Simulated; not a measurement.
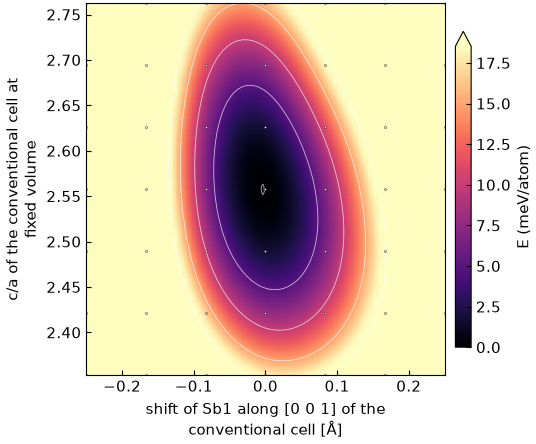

BiSb (R3m, No. 160; 2 atoms in the cell). The energy is mapped over a free internal coordinate and the cell. The first coordinate is: shift of Sb1 along [0 0 1] of the conventional cell, Cartesian (0 0 −1), its symmetry partners moved as symmetry demands (measured in the relaxed cell); the second: c/a of the conventional cell at fixed volume. Nothing is relaxed (all other coordinates fixed). The grid has 7 × 7 points. Points are written as (first, second). All energies are given in meV/atom relative to the lowest grid point. The band gap closes in part of the range. Level of theory: DFT LDA, scalar-relativistic, plane waves, PAW. Settings: cutoff 420 eV, k-mesh 9×9×9, gaussian smearing 0.03 eV, no spin polarisation.

Drawn: a smooth colour map with a few white contour lines, dots at the grid points, one colour for all values above the top of the scale. Between grid points the surface is interpolated.

Where is the minimum, and how stiff is the well along each coordinate?

The interpolated minimum is at the first coordinate ≈ −0.004 Å, the second coordinate ≈ 2.558. The curvatures there are about 4.1 eV/Å² and 1.7 eV, with a cross term of about 0.68 eV/Å (per cell of 2 atoms). Round the minimum the valley is somewhat tilted: raising the first coordinate shifts the best value of the second coordinate downwards (coupling k₁₂/√(k₁₁k₂₂) about 0.3).

Timing: the run behind this (2 atoms in its input) took 10 min of wall time on one thread of Arm Neoverse V1. Command: `dft run input.yaml --threads 1 --pin off --max-ram 2048MiB --backend cpu --events-out ev --progress --plain --runs-dir out`. The host was shared with other jobs. The program was a development build.
